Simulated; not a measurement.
# Geometry relaxation, with input and output: HgTe

HgTe (F-43m, 2 atoms in the cell), computed with DFT PBEsol, scalar-relativistic, plane waves, PAW, no spin polarisation.

The structure derives from an entry of the Crystallography Open Database. It belongs to a series of runs on one base structure; here: relaxed at 1 GPa. Figures and captions count atoms from 1; the log counts them from 0 in places.

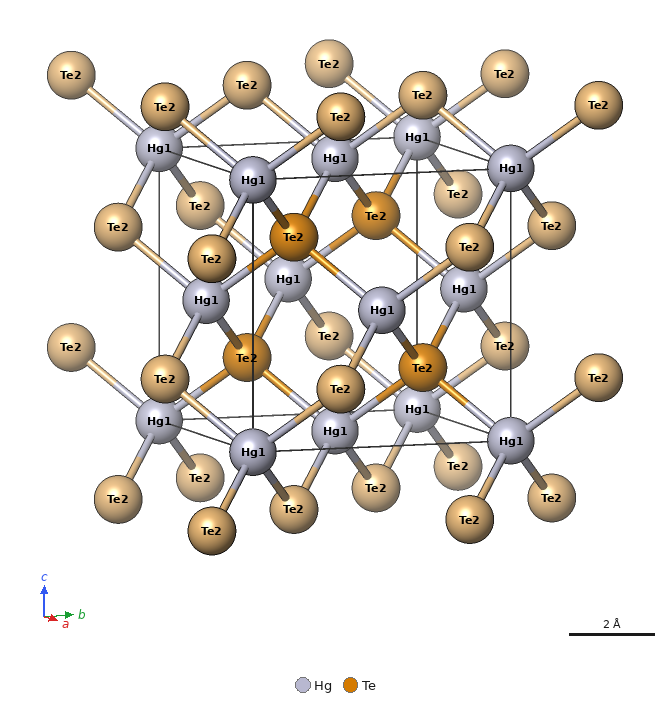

**Figure 1.** The structure as given in the input (ball-and-stick view of the cell 4 times as large as that of the calculation, set on its symmetry axes, seen slightly off an axis; neighbours outside the cell are drawn fainter; atoms are numbered from 1 in the order of the input).

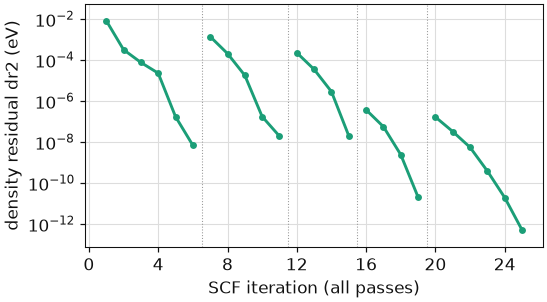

**Figure 2.** Convergence of the self-consistent field: density residual dr2 against the SCF iteration. The dotted lines part the SCF passes of the relaxation: geometry steps, rejected trials and re-solves on a re-selected basis. The 5 passes take 4 to 6 iterations each, 25 in all.

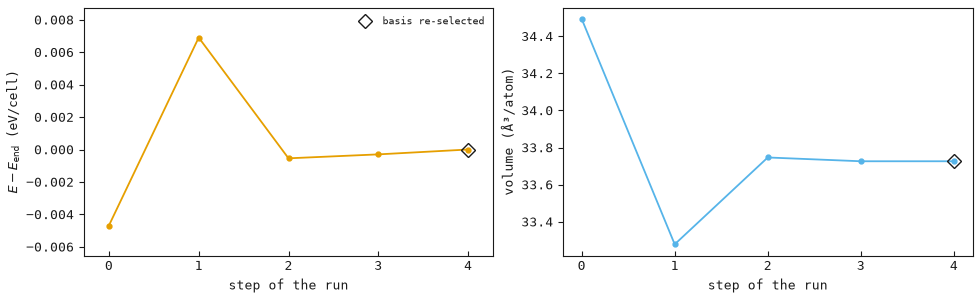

**Figure 3.** Progress of the relaxation, step by step (the first geometry is step 0 here and step 1 in the log).

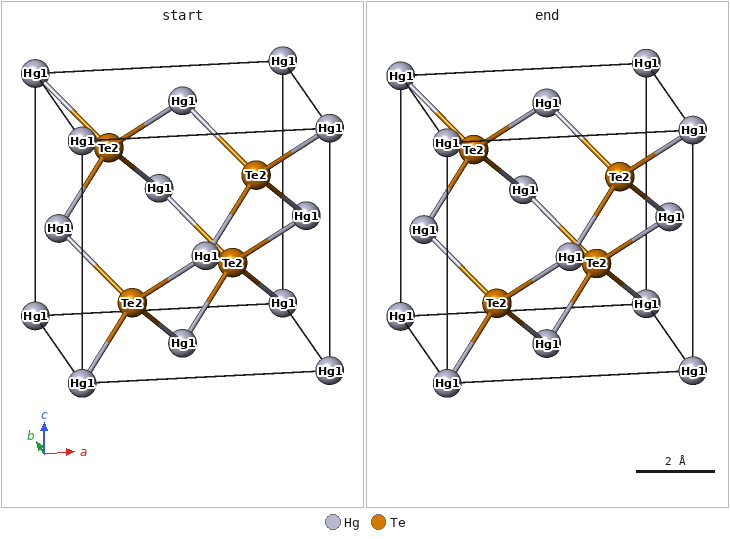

**Figure 4.** Before (left) and after (right) the relaxation, at one scale (ball-and-stick view of the cell 4 times as large as that of the calculation, set on its symmetry axes, seen at an oblique angle). Over 3 geometry steps the energy rises by 4.4 meV per cell of the calculation. With the target pressure of 1 GPa, the enthalpy E + pV changes by −5.2 meV per cell of the calculation. All forces vanish by symmetry, so only the cell relaxes. The pressure goes from 0.00 to 1.00 GPa. The atoms keep their places relative to the cell (all moves are under 0.005 Å). Cell: a = b = c 6.510 → 6.462 Å (−0.7 %). Volume −2.2 %. Among the contacts that change: Hg1–Te2 2.819 → 2.798 Å. The space group stays F-43m (No. 216). A last SCF at the same geometry on a re-selected plane-wave basis shifts the energy by +0.3 meV per cell of the calculation. (Atoms are counted from 1 in the order of the input.)

These pictures come from the run below.

## Input
```yaml
crystal:
  lattice:
    - [0.0, 3.2552270066, 3.2552270066]
    - [3.2552270066, 0.0, 3.2552270066]
    - [3.2552270066, 3.2552270066, 0.0]
  atoms:
    - { symbol: Hg, position: [0.0, 0.0, 0.0] }
    - { symbol: Te, position: [0.75, 0.75, 0.75] }
basis:
  ecutwfc: 420
kpoints:
  mp_grid: { grid: [12, 12, 12] }
hamiltonian:
  xc: pbesol
scf:
  occupations: { method: fermi_dirac, width: 0.15 }
output:
  forces: true
  stress: true
  eigenvalues: true
relax:
  adjacent_minimum: "off"
  f_tol: 0.001
  max_steps: 60
  cell: { stress_tol: 0.02, p_target: 1.0 }
```

Launched with:
```bash
dft run input.yaml --threads 1 --pin off --max-ram 3072MiB --backend cpu --events-out ev --progress --plain --runs-dir out
```

## The program's output
```
band count auto-derived: 23 (N_el = 36.0; filled up to band 18; 22 by the electrons, moments and atoms)
Engine: dft, aarch64-unknown-linux-gnu
Pseudopotentials: kind: paw
Pseudopotential: Hg, paw, valence charge 20, recommended cutoff 420 eV (normal), Hg.paw
Pseudopotential: Te, paw, valence charge 16, recommended cutoff 420 eV (normal), Te.paw
Functional definition: PBEsol
  exchange = pbesol_x
  correlation = pbesol_c
Crystal: 2 atoms, lattice volume = 68.988 Å³
Basis set: ecut = 420 eV, 1363 PW (Γ), exchange–correlation on 64×64×64 points (8 copies of the dense FFT grid, shifted against one another)
Bands: 23, of which v1, the nominal top of the filled ones, is band 18 counted from 1 (17 counted from 0)
Symmetry: 24 space group operations
Space group: F-43m (ITA 216), of the structure as read, at distance tolerance 4.1e-5 Å
k-points: 72 of 1728 (time reversal used)
Non-local potential: Hg, projectors of the file, l = 0: 3, l = 1: 2, l = 2: 2, l = 3: 1
Non-local potential: Te, projectors of the file, l = 0: 2, l = 1: 2, l = 2: 2, l = 3: 2
PAW form: soft (Blöchl's): semilocal exchange-correlation on the pseudo side does not see the compensation charge
PAW frozen core: Hg, regenerated for the run's functional, and the local potential with it (the file was generated under x = pbe(κ = 0.804, μ = 0.2195149727645171), c = pbe(β = 0.06672455060314922))
PAW frozen core: Te, regenerated for the run's functional, and the local potential with it (the file was generated under x = pbe(κ = 0.804, μ = 0.2195149727645171), c = pbe(β = 0.06672455060314922))
PAW one-centre angular grid: Hg, 590 points (default); XC on 64 Gauss nodes
PAW one-centre angular grid: Te, 590 points (default); XC on 64 Gauss nodes
Initial density: superposition of atomic densities (neutral atoms: chi_scale 0, normalization atom), corrected by the library's trained network
Initial wavefunctions: pseudopotential atomic-orbital guess
Functional: x = pbesol(κ = 0.804, μ = 0.12345679012345678), c = pbesol(β = 0.046)
SCF iter   1: F=—  HF=-20569.819845 eV  |F-HF|=—  |Δ(HF+E_count)|=         —  Δρ=2.75e-3  dr2=8.32e-3  ethr=1.77e-3  ⟨swp⟩=5.8  Hψ=7744  notcnv=0
preconditioner: auto → none  [insulator: Δε(μ)=0.381 eV  Ē_g=11.138 eV  σ=0.150 eV  W_gap=0.55  n_scr=14 (ndim 8)  ℏωp=19.0 eV  f_vac=0.187  D(μ)=0.08/eV (n_scr^D=0)  ε∞_Penn≈3.9]
SCF iter   2: F=—  HF=-20569.817438 eV  |F-HF|=—  |Δ(HF+E_count)|=   2.41e-3  Δρ=8.31e-4  dr2=3.16e-4  ethr=2.31e-5  ⟨swp⟩=2.5  Hψ=3199  notcnv=0
SCF iter   3: F=—  HF=-20569.817677 eV  |F-HF|=—  |Δ(HF+E_count)|=   2.39e-4  Δρ=4.14e-4  dr2=7.51e-5  ethr=8.77e-7  ⟨swp⟩=2.0  Hψ=2210  notcnv=0
SCF iter   4: F=—  HF=-20569.817761 eV  |F-HF|=—  |Δ(HF+E_count)|=   8.38e-5  Δρ=1.67e-4  dr2=2.25e-5  ethr=2.09e-7  ⟨swp⟩=2.0  Hψ=2313  notcnv=0
SCF iter   5: F=—  HF=-20569.817763 eV  |F-HF|=—  |Δ(HF+E_count)|=   1.72e-6  Δρ=2.08e-5  dr2=1.70e-7  ethr=6.24e-8  ⟨swp⟩=2.0  Hψ=2234  notcnv=0
SCF iter   6: F=-20569.817763 eV  HF=-20569.817763 eV  |F-HF|=2.24e-9  |Δ(HF+E_count)|=   4.32e-7  Δρ=3.67e-6  dr2=6.79e-9  ethr=2.78e-10  ⟨swp⟩=7.0  Hψ=7727  notcnv=0
SCF 1 converged in 6 iterations: F = -20569.817763 eV  dr2 = 6.79e-9
  greatest PAW one-centre occupation: 1.000 electrons in one spin orbital (limit 2), on the Hg atom at site 0 (counted from 0), in its partial waves of l = 0
relax step   1: F+E_penalty+E_count = -20569.81776296 eV  Δ(F+E_penalty+E_count) = +0.000e0 eV  max|allowed force component| = 7.633e-17 eV/Å  Δτ_max = 0.0000 Å  P = -0.000 GPa  Ω = 68.988 Å³  (6 SCF iters, dr2 threshold 1.00e-7 eV, accepted)
Crystal: 2 atoms, lattice volume = 66.556 Å³
Basis set: ecut = 420 eV, 1291 PW (Γ), exchange–correlation on 64×64×64 points (8 copies of the dense FFT grid, shifted against one another)
Initial density: handed on by an earlier stage of this run
Initial wavefunctions: those handed on with the density
iter 1 solved again at ethr=3.47e-6 eV; its pass at ethr=3.10e-3 eV (dr2=1.25e-3 eV) is discarded
SCF iter   1: F=—  HF=-20569.806563 eV  |F-HF|=—  |Δ(HF+E_count)|=         —  Δρ=1.23e-3  dr2=1.37e-3  ethr=3.47e-6  ⟨swp⟩=1.8  Hψ=9672  notcnv=0
preconditioner: auto → none  [insulator: Δε(μ)=0.428 eV  Ē_g=11.308 eV  σ=0.150 eV  W_gap=0.61  n_scr=14 (ndim 8)  ℏωp=19.3 eV  f_vac=0.170  D(μ)=0.07/eV (n_scr^D=0)  ε∞_Penn≈3.9]
SCF iter   2: F=—  HF=-20569.806223 eV  |F-HF|=—  |Δ(HF+E_count)|=   3.39e-4  Δρ=5.43e-4  dr2=2.04e-4  ethr=3.47e-6  ⟨swp⟩=2.0  Hψ=2234  notcnv=0
SCF iter   3: F=—  HF=-20569.806166 eV  |F-HF|=—  |Δ(HF+E_count)|=   5.70e-5  Δρ=2.02e-4  dr2=1.75e-5  ethr=5.68e-7  ⟨swp⟩=2.0  Hψ=2231  notcnv=0
SCF iter   4: F=—  HF=-20569.806175 eV  |F-HF|=—  |Δ(HF+E_count)|=   9.22e-6  Δρ=2.07e-5  dr2=1.71e-7  ethr=5.56e-10  ⟨swp⟩=5.8  Hψ=9207  notcnv=0
SCF iter   5: F=-20569.806175 eV  HF=-20569.806175 eV  |F-HF|=1.29e-8  |Δ(HF+E_count)|=   7.69e-8  Δρ=6.30e-6  dr2=1.89e-8  ethr=4.76e-10  ⟨swp⟩=3.0  Hψ=6610  notcnv=0
SCF 2 converged in 5 iterations: F = -20569.806175 eV  dr2 = 1.89e-8
relax step   2: F+E_penalty+E_count = -20569.80617544 eV  Δ(F+E_penalty+E_count) = +1.159e-2 eV  max|allowed force component| = 4.337e-17 eV/Å  Δτ_max = 0.0000 Å  P = +1.649 GPa  Ω = 66.556 Å³  energy of the carried Pulay correction = +4.680e-4 eV  (5 SCF iters, dr2 threshold 2.00e-7 eV, accepted)
Crystal: 2 atoms, lattice volume = 67.493 Å³
iter 1 solved again at ethr=5.46e-7 eV; its pass at ethr=3.10e-3 eV (dr2=1.97e-4 eV) is discarded
SCF iter   1: F=—  HF=-20569.813684 eV  |F-HF|=—  |Δ(HF+E_count)|=         —  Δρ=4.90e-4  dr2=2.24e-4  ethr=5.46e-7  ⟨swp⟩=3.0  Hψ=9451  notcnv=0
preconditioner: auto → none  [insulator: Δε(μ)=0.411 eV  Ē_g=11.265 eV  σ=0.150 eV  W_gap=0.59  n_scr=14 (ndim 8)  ℏωp=19.2 eV  f_vac=0.177  D(μ)=0.07/eV (n_scr^D=0)  ε∞_Penn≈3.9]
SCF iter   2: F=—  HF=-20569.813629 eV  |F-HF|=—  |Δ(HF+E_count)|=   5.51e-5  Δρ=2.20e-4  dr2=3.43e-5  ethr=5.46e-7  ⟨swp⟩=2.0  Hψ=2234  notcnv=0
SCF iter   3: F=—  HF=-20569.813619 eV  |F-HF|=—  |Δ(HF+E_count)|=   9.69e-6  Δρ=7.97e-5  dr2=2.82e-6  ethr=9.52e-8  ⟨swp⟩=2.0  Hψ=2250  notcnv=0
SCF iter   4: F=-20569.813620 eV  HF=-20569.813620 eV  |F-HF|=1.99e-8  |Δ(HF+E_count)|=   5.49e-7  Δρ=7.15e-6  dr2=1.96e-8  ethr=5.56e-10  ⟨swp⟩=4.3  Hψ=7890  notcnv=0
SCF 3 converged in 4 iterations: F = -20569.813620 eV  dr2 = 1.96e-8
relax step   3: F+E_penalty+E_count = -20569.81361969 eV  Δ(F+E_penalty+E_count) = -7.444e-3 eV  max|allowed force component| = 3.932e-17 eV/Å  Δτ_max = 0.0000 Å  P = +0.971 GPa  Ω = 67.493 Å³  energy of the carried Pulay correction = +2.858e-4 eV  (4 SCF iters, dr2 threshold 2.00e-7 eV, accepted)
Crystal: 2 atoms, lattice volume = 67.452 Å³
iter 1 solved again at ethr=6.13e-10 eV; its pass at ethr=3.10e-3 eV (dr2=2.21e-7 eV) is discarded
SCF iter   1: F=—  HF=-20569.813377 eV  |F-HF|=—  |Δ(HF+E_count)|=         —  Δρ=1.91e-5  dr2=3.66e-7  ethr=6.13e-10  ⟨swp⟩=3.0  Hψ=9322  notcnv=0
preconditioner: auto → none  [insulator: Δε(μ)=0.413 eV  Ē_g=11.259 eV  σ=0.150 eV  W_gap=0.59  n_scr=14 (ndim 8)  ℏωp=19.2 eV  f_vac=0.176  D(μ)=0.07/eV (n_scr^D=0)  ε∞_Penn≈3.9]
SCF iter   2: F=—  HF=-20569.813377 eV  |F-HF|=—  |Δ(HF+E_count)|=   4.89e-7  Δρ=8.52e-6  dr2=5.48e-8  ethr=6.13e-10  ⟨swp⟩=2.0  Hψ=2885  notcnv=0
SCF iter   3: F=—  HF=-20569.813377 eV  |F-HF|=—  |Δ(HF+E_count)|=   1.81e-8  Δρ=2.30e-6  dr2=2.36e-9  ethr=1.52e-10  ⟨swp⟩=2.0  Hψ=2234  notcnv=0
SCF iter   4: F=-20569.813377 eV  HF=-20569.813377 eV  |F-HF|=1.46e-11  |Δ(HF+E_count)|=  5.31e-10  Δρ=2.18e-7  dr2=2.00e-11  ethr=5.91e-12  ⟨swp⟩=4.0  Hψ=5203  notcnv=0
SCF 4 converged in 4 iterations: F = -20569.813377 eV  dr2 = 2.00e-11
relax step   4: F+E_penalty+E_count = -20569.81337654 eV  Δ(F+E_penalty+E_count) = +2.432e-4 eV  max|allowed force component| = 1.446e-17 eV/Å  Δτ_max = 0.0000 Å  P = +0.999 GPa  Ω = 67.452 Å³  energy of the carried Pulay correction = +2.937e-4 eV  (4 SCF iters, dr2 threshold 2.13e-9 eV, accepted)
Initial wavefunctions: pseudopotential atomic-orbital guess (no wavefunctions were taken with the density)
iter 1 solved again at ethr=1.08e-7 eV; its pass at ethr=3.10e-3 eV (dr2=3.88e-5 eV) is discarded
SCF iter   1: F=—  HF=-20569.813077 eV  |F-HF|=—  |Δ(HF+E_count)|=         —  Δρ=3.74e-5  dr2=1.63e-7  ethr=1.08e-7  ⟨swp⟩=4.0  Hψ=12234  notcnv=0
preconditioner: auto → none  [insulator: Δε(μ)=0.413 eV  Ē_g=11.260 eV  σ=0.150 eV  W_gap=0.59  n_scr=14 (ndim 8)  ℏωp=19.2 eV  f_vac=0.176  D(μ)=0.07/eV (n_scr^D=0)  ε∞_Penn≈3.9]
SCF iter   2: F=—  HF=-20569.813077 eV  |F-HF|=—  |Δ(HF+E_count)|=   2.11e-7  Δρ=1.71e-5  dr2=3.19e-8  ethr=4.52e-10  ⟨swp⟩=2.1  Hψ=2936  notcnv=0
SCF iter   3: F=—  HF=-20569.813077 eV  |F-HF|=—  |Δ(HF+E_count)|=   3.32e-8  Δρ=4.12e-6  dr2=5.39e-9  ethr=8.86e-11  ⟨swp⟩=2.0  Hψ=2256  notcnv=0
SCF iter   4: F=—  HF=-20569.813077 eV  |F-HF|=—  |Δ(HF+E_count)|=  4.98e-10  Δρ=1.07e-6  dr2=3.75e-10  ethr=1.50e-11  ⟨swp⟩=2.0  Hψ=2885  notcnv=0
SCF iter   5: F=—  HF=-20569.813077 eV  |F-HF|=—  |Δ(HF+E_count)|=  1.09e-10  Δρ=3.33e-7  dr2=1.90e-11  ethr=1.04e-12  ⟨swp⟩=2.0  Hψ=2243  notcnv=0
SCF iter   6: F=-20569.813077 eV  HF=-20569.813077 eV  |F-HF|=3.64e-12  |Δ(HF+E_count)|=  3.27e-11  Δρ=4.95e-8  dr2=4.99e-13  ethr=1.00e-12  ⟨swp⟩=6.1  Hψ=6906  notcnv=0
SCF 5 converged in 6 iterations: F = -20569.813077 eV  dr2 = 4.99e-13
relax step   5: F+E_penalty+E_count = -20569.81307691 eV  Δ(F+E_penalty+E_count) = +2.996e-4 eV  max|allowed force component| = 6.361e-18 eV/Å  Δτ_max = 0.0000 Å  P = +1.001 GPa  Ω = 67.452 Å³  stress off target by 7.57e-4 GPa  SCF on the basis re-selected at this cell (its energy is not comparable with the rows above)  (6 SCF iters)
basis re-selected at this cell: Δ(F+E_penalty+E_count) = +2.996e-4 eV, ΔP = +0.001 GPa vs the last step (what re-selecting the basis moved, of the pressure what is left beyond the Pulay correction that the steps carried, after the strain that the cell walked since its last selection, with what the two solves' SCF thresholds leave and, on support functions, any second-order correction that the steps lacked; it is no measure of the basis error at this ecutwfc). This SCF's stress stands 7.57e-4 GPa from its target on what of the cell is left free (relax.cell.stress_tol is 2.00e-2 GPa) and its largest allowed force component is 6.36e-18 eV/Å (relax.f_tol is 1.00e-3 eV/Å): within both
SCF converged after 6 iterations
Free energy (F): -20569.813077 eV
Harris-Foulkes:  -20569.813077 eV  (|F-HF|=3.64e-12)
Internal energy: -20569.805673 eV  (E = F + TS)
E sigma→0 (E₀):  -20569.809375 eV
Entropy (-TS):   -0.007404 eV (-3.702 meV/atom)
Fermi energy:    8.856011 eV
--- Per-component energies (eV) ---
  E_band       = -775.913997
  E_kinetic    = 784.696777
  E_local      = -4806.256635  (includes V_loc(G=0)·N_el)
  E_nonlocal   = -231.691989
  E_hartree    = 2333.218205
  E_xc         = -342.166262
  E_vxc        = -365.693561  (∫ρ·V_xc dr)
  E_paw        = -14385.246875  (= ΣΔE_a)
  E_vpaw       = -823.405636  (= ΣTr[D̂ρ^β])
  E_aug_tail   = 0.000659  (compensation charges beyond the density's cutoff)
  E_ewald      = -3923.063018
  E_core_change = 0.703466  (= ΣΔE_core)
  E_smearing   = -0.007404  (= −TS)
  E_closure    = 0.000000  (closes the sum)
  Σ components = -20569.813077   (vs F -20569.813077, Δ=0.00e0)
--- Forces (eV/Å), atoms counted from 1 ---
  atom   1  Hg    -0.00000000    -0.00000000     0.00000000
  atom   2  Te    -0.00000000    -0.00000000    -0.00000000
  max |Σ_I F_I| component: 1.68e-17 eV/Å
--- Stress (GPa, compression-positive) ---
        1.000757      -0.000000      -0.000000
       -0.000000       1.000757       0.000000
       -0.000000       0.000000       1.000757
  P = ⅓ Tr σ = 1.0008 GPa (10.008 kbar)
--- Band table (eV; the first three rows and the last of 72) ---
  k-point 0: bands = ["-106.3499", "-54.7494", "-54.7494", "-54.7494", "-28.0892", "-28.0892", "-28.0892", "-28.0806", "-28.0806", "-3.4300", "1.2566", "1.2566", "1.2566", "1.7937", "1.7937", "7.8048", "8.6012", "8.6012", "8.6012", "12.8018", "12.8018", "12.8018", "14.9027"]
  k-point 1: bands = ["-106.3499", "-54.7494", "-54.7494", "-54.7494", "-28.0892", "-28.0891", "-28.0891", "-28.0806", "-28.0806", "-3.3946", "1.2666", "1.2666", "1.2679", "1.7925", "1.7925", "7.1908", "8.5181", "8.5181", "9.0139", "12.6914", "12.9134", "12.9134", "15.4126"]
  k-point 2: bands = ["-106.3499", "-54.7494", "-54.7494", "-54.7494", "-28.0892", "-28.0891", "-28.0891", "-28.0806", "-28.0806", "-3.2958", "1.2931", "1.2931", "1.3108", "1.7907", "1.7907", "6.2141", "8.3085", "8.3085", "9.3640", "12.8080", "13.1787", "13.1787", "16.2203"]
  k-point 71: bands = ["-106.3499", "-54.7495", "-54.7494", "-54.7494", "-28.0895", "-28.0892", "-28.0887", "-28.0806", "-28.0803", "-2.6504", "1.4792", "1.5301", "1.7411", "1.7511", "2.4123", "3.0478", "5.9046", "6.0241", "11.7051", "13.1483", "13.8196", "14.6836", "18.0293"]
--- Relaxed structure (4 steps of the walk, 4 accepted, 1 SCFs on fresh bases) ---
  F+E_penalty+E_count = -20569.81307691 eV   max|allowed force component| = 6.361e-18 eV/Å   (the final SCF, on the basis selected at the relaxed cell)
  cell:  # Å, volume = 67.4518 Å³
    - [-1.8470723619246523e-34, 3.2308832741732223, 3.2308832741732223]
    - [3.2308832741732223, 1.0362712871901406e-32, 3.2308832741732223]
    - [3.2308832741732223, 3.2308832741732223, 9.426438260856841e-33]
  atoms:
    - { symbol: Hg, position: [7.216803288938856e-34, -8.202873763943312e-34, -9.546394786136882e-34] }
    - { symbol: Te, position: [0.75, 0.75, 0.75] }
```

## Trajectory as extended XYZ (Å, eV, eV/Å), 5 frames, from step=1 to step=5
```
2
Lattice="0.0000 3.2552 3.2552 3.2552 0.0000 3.2552 3.2552 3.2552 0.0000" Properties=species:S:1:pos:R:3:forces:R:3 step=1 energy=-20569.81776 pressure_GPa=-0.00
Hg    0.0000    0.0000    0.0000    0.0000   0.0000   0.0000
Te    4.8828    4.8828    4.8828    0.0000   0.0000   0.0000
2
Lattice="0.0000 3.2165 3.2165 3.2165 0.0000 3.2165 3.2165 3.2165 0.0000" Properties=species:S:1:pos:R:3:forces:R:3 step=2 energy=-20569.80618 pressure_GPa=1.65
Hg    0.0000    0.0000    0.0000    0.0000   0.0000   0.0000
Te    4.8248    4.8248    4.8248    0.0000   0.0000   0.0000
2
Lattice="0.0000 3.2315 3.2315 3.2315 0.0000 3.2315 3.2315 3.2315 0.0000" Properties=species:S:1:pos:R:3:forces:R:3 step=3 energy=-20569.81362 pressure_GPa=0.97
Hg    0.0000    0.0000    0.0000    0.0000   0.0000   0.0000
Te    4.8473    4.8473    4.8473    0.0000   0.0000   0.0000
2
Lattice="0.0000 3.2309 3.2309 3.2309 0.0000 3.2309 3.2309 3.2309 0.0000" Properties=species:S:1:pos:R:3:forces:R:3 step=4 energy=-20569.81338 pressure_GPa=1.00
Hg    0.0000    0.0000    0.0000    0.0000   0.0000   0.0000
Te    4.8463    4.8463    4.8463    0.0000   0.0000   0.0000
2
Lattice="0.0000 3.2309 3.2309 3.2309 0.0000 3.2309 3.2309 3.2309 0.0000" Properties=species:S:1:pos:R:3:forces:R:3 step=5 energy=-20569.81308 pressure_GPa=1.00
Hg    0.0000    0.0000    0.0000    0.0000   0.0000   0.0000
Te    4.8463    4.8463    4.8463    0.0000   0.0000   0.0000
```

## Summary

- outcome: converged
- space group (tolerance 0.01 Å): F-43m (216)
- electrons treated: 36
- free energy: −20569.8131 eV
- Fermi energy: 8.856 eV
- gap on the k-point mesh: none (metallic)
- pressure: 1.00 GPa
- final volume: 67.45 Å³
- largest force (length of the vector) at the end: under 0.001 eV/Å
- final cell: a = 4.569 Å, b = 4.569 Å, c = 4.569 Å, α = 60.00°, β = 60.00°, γ = 60.00°
- hardware: 1 thread of Arm Neoverse V2, 112 GiB of memory available, shared host
- wall time: 61 s
- peak memory: 0.43 GiB

Results are sensitive to the k-point mesh. Spin–orbit coupling is left out, which matters for Hg.
